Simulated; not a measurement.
# KYS2: biaxial against axial strain, part 2 of 2

The task, for KYS2: strain the cell in the xy plane and along z independently.

DFT PBEsol, scalar-relativistic, plane waves, PAW. The steps go on from the part before.

## 13. p = -0.080, q = 0.040

Contents of input.yaml:

```yaml
crystal:
  lattice:
    - [1.8499364454, 1.0680613047, 7.5864568]
    - [-1.8499364454, 1.0680613047, 7.5864568]
    - [0.0, -2.1361226095, 7.5864568]
  atoms:
    - { symbol: K, position: [0.0, 0.0, 0.0] }
    - { symbol: "Y", position: [0.5, 0.5, 0.5] }
    - { symbol: S, position: [0.23444, 0.23444, 0.23444] }
    - { symbol: S, position: [0.76556, 0.76556, 0.76556] }
basis:
  ecutwfc: 420
kpoints:
  mp_grid: { grid: [9, 9, 9] }
hamiltonian:
  xc: pbesol
scf:
  occupations: { method: gaussian, width: 0.05 }
output:
  forces: true
  stress: true
  eigenvalues: true
```

Run with:

```sh
$ dft run input.yaml --threads 1 --pin off --max-ram 1228MiB --backend cpu --events-out ev --progress --plain --runs-dir out
```

What it wrote, shortened:

```text
[...]
SCF converged after 6 iterations
Free energy (F): -7088.204809 eV
[...]
E sigma→0 (E₀):  -7088.204809 eV
Fermi energy:    8.123560 eV
[...]
--- Forces (eV/Å), atoms counted from 1 ---
  atom   1  K      0.00000000     0.00000000    -0.00000000
  atom   2  Y      0.00000000     0.00000000     0.00000000
  atom   3  S      0.00000000    -0.00000000     0.60197836
  atom   4  S      0.00000000     0.00000000    -0.60197836
[...]
--- Stress (GPa, compression-positive) ---
       11.039492       0.000000       0.000000
        0.000000      11.039492       0.000000
        0.000000       0.000000       1.897982
  P = ⅓ Tr σ = 7.9923 GPa (79.923 kbar)
--- Band table (eV; the first three rows and the last of 85) ---
  k-point 0: bands = ["-33.6061", "-22.0614", "-13.8686", "-13.5796", "-13.5796", "-5.8774", "-5.4670", "-5.4670", "-4.7406", "-3.3770", "3.4688", "5.6012", "5.6012", "6.3451", "7.3444", "7.3444", "9.8101", "10.7711", "10.7711", "11.7482"]
[...]
```

Wall time 4.2 s (1 thread of an x86-64 CPU, shared host); peak memory 0.48 GiB.

## 14. p = -0.040, q = -0.080

Changes to input.yaml since step 13:

```diff
@@ -2,5 +2,5 @@
   lattice:
-    - [1.8499364454, 1.0680613047, 7.5864568]
-    - [-1.8499364454, 1.0680613047, 7.5864568]
-    - [0.0, -2.1361226095, 7.5864568]
+    - [1.9303684648, 1.1144987528, 6.7110964]
+    - [-1.9303684648, 1.1144987528, 6.7110964]
+    - [0.0, -2.2289975055, 6.7110964]
   atoms:
```

Run with:

```sh
$ dft run input.yaml --threads 1 --pin off --max-ram 1228MiB --backend cpu --events-out ev --progress --plain --runs-dir out
```

What it wrote, shortened:

```text
[...]
SCF converged after 6 iterations
Free energy (F): -7088.205758 eV
[...]
E sigma→0 (E₀):  -7088.205758 eV
Fermi energy:    8.350500 eV
[...]
--- Forces (eV/Å), atoms counted from 1 ---
  atom   1  K      0.00000000    -0.00000000     0.00000000
  atom   2  Y     -0.00000000     0.00000000    -0.00000000
  atom   3  S      0.00000000     0.00000000     0.95219612
  atom   4  S      0.00000000    -0.00000000    -0.95219612
[...]
--- Stress (GPa, compression-positive) ---
       10.796636       0.000000       0.000000
        0.000000      10.796636       0.000000
       -0.000000       0.000000      12.500603
  P = ⅓ Tr σ = 11.3646 GPa (113.646 kbar)
--- Band table (eV; the first three rows and the last of 85) ---
  k-point 0: bands = ["-33.3157", "-21.0411", "-13.6006", "-13.3471", "-13.3471", "-5.1474", "-4.5257", "-4.5257", "-4.5183", "-2.7102", "3.8878", "5.1842", "5.1842", "7.1424", "7.3416", "7.3416", "10.7281", "10.7281", "11.2505", "12.0919"]
[...]
```

Run time: 5.4 s. Hardware: 1 thread of an x86-64 CPU, shared host; peak memory 0.48 GiB.

## 15. At p = -0.040, q = 0.000

Changes to input.yaml since step 14:

```diff
@@ -2,5 +2,5 @@
   lattice:
-    - [1.9303684648, 1.1144987528, 6.7110964]
-    - [-1.9303684648, 1.1144987528, 6.7110964]
-    - [0.0, -2.2289975055, 6.7110964]
+    - [1.9303684648, 1.1144987528, 7.29467]
+    - [-1.9303684648, 1.1144987528, 7.29467]
+    - [0.0, -2.2289975055, 7.29467]
   atoms:
```

Run with:

```sh
$ dft run input.yaml --threads 1 --pin off --max-ram 1228MiB --backend cpu --events-out ev --progress --plain --runs-dir out
```

What it wrote, shortened:

```text
Warning: RAYON_NUM_THREADS=1 ignored (pool sized by the plan → 1); use --threads N
[...]
Pseudopotentials: kind: paw
Pseudopotential: K, paw, valence charge 9, recommended cutoff 420 eV (normal), K.paw
Pseudopotential: Y, paw, valence charge 11, recommended cutoff 420 eV (normal), Y.paw
Pseudopotential: S, paw, valence charge 6, recommended cutoff 420 eV (normal), S.paw
Functional definition: PBEsol
[...]
Crystal: 4 atoms, lattice volume = 94.162 Å³
Basis set: ecut = 420 eV, 1843 PW (Γ), FFT grids on a1−a3, a2−a3, a3, exchange–correlation on 54×54×108 points (8 copies of the dense FFT grid, shifted against one another)
Bands: 20, of which v1, the nominal top of the filled ones, is band 16 counted from 1 (15 counted from 0)
Symmetry: 12 space group operations
Space group: R-3m (ITA 166), of the structure as read, at distance tolerance 4.5e-5 Å
k-points: 85 of 729
[...]
SCF iter   6: F=-7088.547239 eV  HF=-7088.547239 eV  |F-HF|=9.71e-8  |Δ(HF+E_count)|=   1.71e-6  Δρ=6.93e-6  dr2=6.96e-8  ethr=3.13e-10  ⟨swp⟩=6.9  Hψ=8120  notcnv=0
[...]
SCF converged after 6 iterations
Free energy (F): -7088.547239 eV
[...]
E sigma→0 (E₀):  -7088.547239 eV
Fermi energy:    7.534997 eV
[...]
--- Forces (eV/Å), atoms counted from 1 ---
  atom   1  K      0.00000000     0.00000000     0.00000000
  atom   2  Y      0.00000000     0.00000000    -0.00000000
  atom   3  S      0.00000000     0.00000000     0.35471290
  atom   4  S      0.00000000    -0.00000000    -0.35471290
[...]
--- Stress (GPa, compression-positive) ---
        5.155973       0.000000       0.000000
        0.000000       5.155973      -0.000000
        0.000000      -0.000000       2.349090
  P = ⅓ Tr σ = 4.2203 GPa (42.203 kbar)
--- Band table (eV; the first three rows and the last of 85) ---
  k-point 0: bands = ["-34.4355", "-22.3074", "-14.6284", "-14.4167", "-14.4167", "-6.1623", "-5.7771", "-5.7771", "-5.1634", "-3.8435", "3.1497", "4.7833", "4.7833", "6.0158", "6.5435", "6.5435", "9.8217", "10.0016", "10.0016", "10.7934"]
[...]
```

Run time: 4.8 s. Hardware: 1 thread of an x86-64 CPU, shared host; peak memory 0.49 GiB.

## 16. At p = -0.040, q = 0.080

Changes to input.yaml since step 15:

```diff
@@ -2,5 +2,5 @@
   lattice:
-    - [1.9303684648, 1.1144987528, 7.29467]
-    - [-1.9303684648, 1.1144987528, 7.29467]
-    - [0.0, -2.2289975055, 7.29467]
+    - [1.9303684648, 1.1144987528, 7.8782436]
+    - [-1.9303684648, 1.1144987528, 7.8782436]
+    - [0.0, -2.2289975055, 7.8782436]
   atoms:
```

Run with:

```sh
$ dft run input.yaml --threads 1 --pin off --max-ram 1228MiB --backend cpu --events-out ev --progress --plain --runs-dir out
```

What it wrote, shortened:

```text
Warning: RAYON_NUM_THREADS=1 ignored (pool sized by the plan → 1); use --threads N
[...]
Pseudopotentials: kind: paw
Pseudopotential: K, paw, valence charge 9, recommended cutoff 420 eV (normal), K.paw
Pseudopotential: Y, paw, valence charge 11, recommended cutoff 420 eV (normal), Y.paw
Pseudopotential: S, paw, valence charge 6, recommended cutoff 420 eV (normal), S.paw
Functional definition: PBEsol
[...]
Crystal: 4 atoms, lattice volume = 101.695 Å³
Basis set: ecut = 420 eV, 1983 PW (Γ), FFT grids on a1−a3, a2−a3, a3, exchange–correlation on 54×54×120 points (8 copies of the dense FFT grid, shifted against one another)
Bands: 20, of which v1, the nominal top of the filled ones, is band 16 counted from 1 (15 counted from 0)
Symmetry: 12 space group operations
Space group: R-3m (ITA 166), of the structure as read, at distance tolerance 4.7e-5 Å
k-points: 85 of 729
[...]
SCF iter   6: F=-7088.455542 eV  HF=-7088.455542 eV  |F-HF|=1.10e-7  |Δ(HF+E_count)|=   1.82e-6  Δρ=6.47e-6  dr2=7.00e-8  ethr=3.13e-10  ⟨swp⟩=6.8  Hψ=8289  notcnv=0
[...]
SCF converged after 6 iterations
Free energy (F): -7088.455542 eV
[...]
E sigma→0 (E₀):  -7088.455542 eV
Fermi energy:    6.865110 eV
[...]
--- Forces (eV/Å), atoms counted from 1 ---
  atom   1  K      0.00000000    -0.00000000    -0.00000000
  atom   2  Y      0.00000000     0.00000000    -0.00000000
  atom   3  S      0.00000000    -0.00000000    -0.26015382
  atom   4  S      0.00000000     0.00000000     0.26015382
[...]
--- Stress (GPa, compression-positive) ---
        1.895601       0.000000       0.000000
        0.000000       1.895601      -0.000000
        0.000000      -0.000000      -5.961995
  P = ⅓ Tr σ = -0.7236 GPa (-7.236 kbar)
--- Band table (eV; the first three rows and the last of 85) ---
  k-point 0: bands = ["-35.4241", "-23.4914", "-15.5254", "-15.3691", "-15.3691", "-7.1462", "-6.9548", "-6.9548", "-5.6676", "-4.7213", "2.5383", "4.4988", "4.4988", "5.0831", "5.9507", "5.9507", "8.4647", "9.3459", "9.3459", "9.8405"]
[...]
```

Wall time 4.9 s (1 thread of an x86-64 CPU, shared host); peak memory 0.5 GiB.

## 17. p = 0.000, q = -0.040

Changes to input.yaml since step 16:

```diff
@@ -2,5 +2,5 @@
   lattice:
-    - [1.9303684648, 1.1144987528, 7.8782436]
-    - [-1.9303684648, 1.1144987528, 7.8782436]
-    - [0.0, -2.2289975055, 7.8782436]
+    - [2.0108004841, 1.1609362008, 7.0028832]
+    - [-2.0108004841, 1.1609362008, 7.0028832]
+    - [0.0, -2.3218724016, 7.0028832]
   atoms:
```

Run with:

```sh
$ dft run input.yaml --threads 1 --pin off --max-ram 1228MiB --backend cpu --events-out ev --progress --plain --runs-dir out
```

What it wrote, shortened:

```text
[...]
SCF converged after 6 iterations
Free energy (F): -7088.618609 eV
[...]
E sigma→0 (E₀):  -7088.618609 eV
Fermi energy:    7.051092 eV
[...]
--- Forces (eV/Å), atoms counted from 1 ---
  atom   1  K     -0.00000000    -0.00000000    -0.00000000
  atom   2  Y     -0.00000000     0.00000000     0.00000000
  atom   3  S      0.00000000     0.00000000     0.15564100
  atom   4  S     -0.00000000    -0.00000000    -0.15564100
[...]
--- Stress (GPa, compression-positive) ---
        0.437784       0.000000      -0.000000
        0.000000       0.437784       0.000000
       -0.000000       0.000000       2.625337
  P = ⅓ Tr σ = 1.1670 GPa (11.670 kbar)
--- Band table (eV; the first three rows and the last of 85) ---
  k-point 0: bands = ["-35.1917", "-22.5621", "-15.3349", "-15.1598", "-15.1598", "-6.4300", "-6.0724", "-6.0724", "-5.4974", "-4.2235", "2.9265", "4.1403", "4.1403", "5.7711", "5.9216", "5.9216", "9.3343", "9.3343", "9.7713", "10.0433"]
[...]
```

It took 4.3 s on 1 thread of an x86-64 CPU, shared host; peak memory 0.49 GiB.

## 18. p = 0.000, q = 0.040

Changes to input.yaml since step 17:

```diff
@@ -2,5 +2,5 @@
   lattice:
-    - [2.0108004841, 1.1609362008, 7.0028832]
-    - [-2.0108004841, 1.1609362008, 7.0028832]
-    - [0.0, -2.3218724016, 7.0028832]
+    - [2.0108004841, 1.1609362008, 7.5864568]
+    - [-2.0108004841, 1.1609362008, 7.5864568]
+    - [0.0, -2.3218724016, 7.5864568]
   atoms:
```

Run with:

```sh
$ dft run input.yaml --threads 1 --pin off --max-ram 1228MiB --backend cpu --events-out ev --progress --plain --runs-dir out
```

What it wrote, shortened:

```text
[...]
SCF converged after 6 iterations
Free energy (F): -7088.567713 eV
[...]
E sigma→0 (E₀):  -7088.567713 eV
Fermi energy:    6.355310 eV
[...]
--- Forces (eV/Å), atoms counted from 1 ---
  atom   1  K      0.00000000     0.00000000    -0.00000000
  atom   2  Y     -0.00000000    -0.00000000     0.00000000
  atom   3  S      0.00000000     0.00000000    -0.35269948
  atom   4  S     -0.00000000    -0.00000000     0.35269948
[...]
--- Stress (GPa, compression-positive) ---
       -2.261409       0.000000      -0.000000
        0.000000      -2.261409      -0.000000
       -0.000000       0.000000      -4.402501
  P = ⅓ Tr σ = -2.9751 GPa (-29.751 kbar)
--- Band table (eV; the first three rows and the last of 85) ---
  k-point 0: bands = ["-36.1797", "-23.6958", "-16.2482", "-16.1148", "-16.1148", "-7.3825", "-7.1970", "-7.1970", "-6.0300", "-5.1117", "2.2921", "3.8017", "3.8017", "4.8206", "5.2678", "5.2678", "8.4928", "8.6734", "8.6734", "8.9792"]
[...]
```

Run time: 4.9 s. Hardware: 1 thread of an x86-64 CPU, shared host; peak memory 0.51 GiB.

## 19. At p = 0.040, q = -0.080

Changes to input.yaml since step 18:

```diff
@@ -2,5 +2,5 @@
   lattice:
-    - [2.0108004841, 1.1609362008, 7.5864568]
-    - [-2.0108004841, 1.1609362008, 7.5864568]
-    - [0.0, -2.3218724016, 7.5864568]
+    - [2.0912325035, 1.2073736488, 6.7110964]
+    - [-2.0912325035, 1.2073736488, 6.7110964]
+    - [0.0, -2.4147472976, 6.7110964]
   atoms:
```

Run with:

```sh
$ dft run input.yaml --threads 1 --pin off --max-ram 1228MiB --backend cpu --events-out ev --progress --plain --runs-dir out
```

What it wrote, shortened:

```text
Warning: RAYON_NUM_THREADS=1 ignored (pool sized by the plan → 1); use --threads N
[...]
Pseudopotentials: kind: paw
Pseudopotential: K, paw, valence charge 9, recommended cutoff 420 eV (normal), K.paw
Pseudopotential: Y, paw, valence charge 11, recommended cutoff 420 eV (normal), Y.paw
Pseudopotential: S, paw, valence charge 6, recommended cutoff 420 eV (normal), S.paw
Functional definition: PBEsol
[...]
Crystal: 4 atoms, lattice volume = 101.669 Å³
Basis set: ecut = 420 eV, 1961 PW (Γ), FFT grids on a1−a3, a2−a3, a3, exchange–correlation on 60×60×96 points (8 copies of the dense FFT grid, shifted against one another)
Bands: 20, of which v1, the nominal top of the filled ones, is band 16 counted from 1 (15 counted from 0)
Symmetry: 12 space group operations
Space group: R-3m (ITA 166), of the structure as read, at distance tolerance 4.7e-5 Å
k-points: 85 of 729
[...]
SCF iter   6: F=-7088.473436 eV  HF=-7088.473436 eV  |F-HF|=6.83e-8  |Δ(HF+E_count)|=   7.23e-7  Δρ=5.96e-6  dr2=3.99e-8  ethr=3.13e-10  ⟨swp⟩=6.0  Hψ=7845  notcnv=0
[...]
SCF converged after 6 iterations
Free energy (F): -7088.473436 eV
[...]
E sigma→0 (E₀):  -7088.473436 eV
Fermi energy:    6.727321 eV
[...]
--- Forces (eV/Å), atoms counted from 1 ---
  atom   1  K     -0.00000000     0.00000000     0.00000000
  atom   2  Y     -0.00000000     0.00000000     0.00000000
  atom   3  S      0.00000000     0.00000000    -0.00089939
  atom   4  S     -0.00000000    -0.00000000     0.00089939
[...]
--- Stress (GPa, compression-positive) ---
       -3.337502       0.000000      -0.000000
        0.000000      -3.337502       0.000000
       -0.000000       0.000000       2.666119
  P = ⅓ Tr σ = -1.3363 GPa (-13.363 kbar)
--- Band table (eV; the first three rows and the last of 85) ---
  k-point 0: bands = ["-35.8754", "-22.8248", "-15.9853", "-15.8184", "-15.8184", "-6.6816", "-6.3601", "-6.3601", "-5.7494", "-4.5257", "2.7834", "3.6463", "3.6463", "5.4516", "5.4516", "5.5908", "8.7567", "8.7567", "9.1047", "10.0636"]
[...]
```

It took 4.4 s on 1 thread of an x86-64 CPU, shared host; peak memory 0.5 GiB.

## 20. At p = 0.040, q = 0.000

Changes to input.yaml since step 19:

```diff
@@ -2,5 +2,5 @@
   lattice:
-    - [2.0912325035, 1.2073736488, 6.7110964]
-    - [-2.0912325035, 1.2073736488, 6.7110964]
-    - [0.0, -2.4147472976, 6.7110964]
+    - [2.0912325035, 1.2073736488, 7.29467]
+    - [-2.0912325035, 1.2073736488, 7.29467]
+    - [0.0, -2.4147472976, 7.29467]
   atoms:
```

Run with:

```sh
$ dft run input.yaml --threads 1 --pin off --max-ram 1228MiB --backend cpu --events-out ev --progress --plain --runs-dir out
```

What it wrote, shortened:

```text
Warning: RAYON_NUM_THREADS=1 ignored (pool sized by the plan → 1); use --threads N
[...]
Pseudopotentials: kind: paw
Pseudopotential: K, paw, valence charge 9, recommended cutoff 420 eV (normal), K.paw
Pseudopotential: Y, paw, valence charge 11, recommended cutoff 420 eV (normal), Y.paw
Pseudopotential: S, paw, valence charge 6, recommended cutoff 420 eV (normal), S.paw
Functional definition: PBEsol
[...]
Crystal: 4 atoms, lattice volume = 110.510 Å³
Basis set: ecut = 420 eV, 2125 PW (Γ), FFT grids on a1−a3, a2−a3, a3, exchange–correlation on 60×60×108 points (8 copies of the dense FFT grid, shifted against one another)
Bands: 20, of which v1, the nominal top of the filled ones, is band 16 counted from 1 (15 counted from 0)
Symmetry: 12 space group operations
Space group: R-3m (ITA 166), of the structure as read, at distance tolerance 4.8e-5 Å
k-points: 85 of 729
[...]
SCF iter   6: F=-7088.455839 eV  HF=-7088.455839 eV  |F-HF|=9.50e-8  |Δ(HF+E_count)|=   1.31e-6  Δρ=5.79e-6  dr2=4.54e-8  ethr=3.13e-10  ⟨swp⟩=5.9  Hψ=7825  notcnv=0
[...]
SCF converged after 6 iterations
Free energy (F): -7088.455839 eV
[...]
E sigma→0 (E₀):  -7088.455839 eV
Fermi energy:    5.928531 eV
[...]
--- Forces (eV/Å), atoms counted from 1 ---
  atom   1  K      0.00000000    -0.00000000     0.00000000
  atom   2  Y      0.00000000     0.00000000     0.00000000
  atom   3  S      0.00000000    -0.00000000    -0.42070306
  atom   4  S      0.00000000     0.00000000     0.42070306
[...]
--- Stress (GPa, compression-positive) ---
       -5.575393       0.000000       0.000000
        0.000000      -5.575393      -0.000000
        0.000000      -0.000000      -3.158840
  P = ⅓ Tr σ = -4.7699 GPa (-47.699 kbar)
--- Band table (eV; the first three rows and the last of 85) ---
  k-point 0: bands = ["-36.8686", "-23.9118", "-16.9159", "-16.7829", "-16.7829", "-7.6154", "-7.4354", "-7.4354", "-6.3152", "-5.4241", "2.1229", "3.2516", "3.2516", "4.6248", "4.7341", "4.7341", "8.0818", "8.0818", "8.1906", "8.5554"]
[...]
```

Wall time 5.5 s (1 thread of an x86-64 CPU, shared host); peak memory 0.51 GiB.

## 21. The scan collected

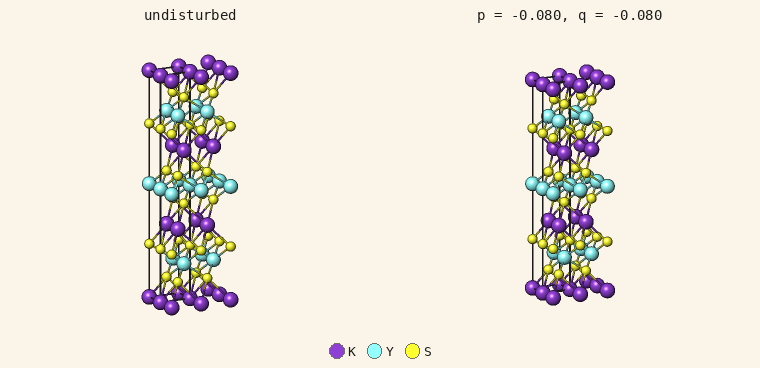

The undisturbed cell and the costliest point of the scan, at one scale, with neighbouring cells.

Energy above the undisturbed cell in meV/atom; points alike by symmetry are filled in, and a dash was not computed:

| p \ q | -0.080 | -0.040 | 0.000 | 0.040 | 0.080 |
| --- | --- | --- | --- | --- | --- |
| -0.080 | 286.0 | 191.8 | 133.7 | 108.3 | 112.2 |
| -0.040 | 108.1 | – | 22.7 | – | 45.6 |
| 0.000 | 34.2 | 4.8 | 0.0 | 17.6 | 55.5 |
| 0.040 | 41.1 | – | 45.5 | – | – |
| 0.080 | 110.0 | – | 143.1 | – | 237.5 |

Pressure in GPa:

```
 p \ q  -0.080  -0.040  0.000  0.040  0.080
-0.080    21.8    16.4   11.8    8.0    4.8
-0.040    11.4       –    4.2      –   -0.7
 0.000     3.9     1.2   -1.1   -3.0   -4.5
 0.040    -1.3       –   -4.8      –      –
 0.080    -5.0       –   -7.2      –   -8.6
```

Gap on the mesh in eV:

```csv
p \ q,-0.080,-0.040,0.000,0.040,0.080
-0.080,1.68,1.68,1.63,1.56,1.46
-0.040,2.02,–,1.98,–,1.83
0.000,2.26,2.26,2.23,2.18,2.10
0.040,2.27,–,2.39,–,–
0.080,2.24,–,2.42,–,2.37
```

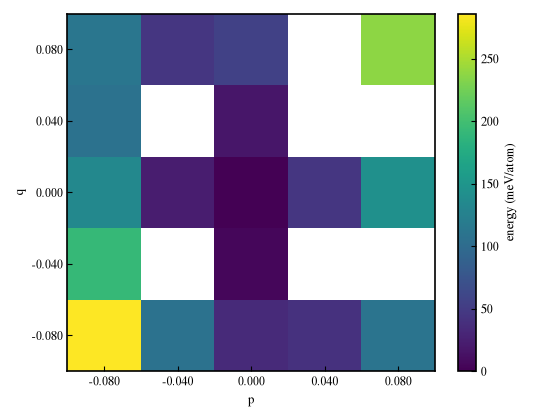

The energy map; blank cells were not computed.

## 22. Outcome

The summary covers parts 1 to 2.

| quantity | value |
| --- | --- |
| highest point | 286.0 meV/atom at (p, q) = (-0.080, -0.080) |
| lowest point away from the origin | 4.8 meV/atom at (0.000, -0.040) |

The undisturbed cell is the lowest computed point. At |p| = |q| = 0.080, points where p and q have the same sign cost 261.8 meV/atom on average, those of opposite sign 111.1: stretching in the plane is cheaper with a contraction along z. The gap on the mesh runs from 1.46 to 2.42 eV over the map.
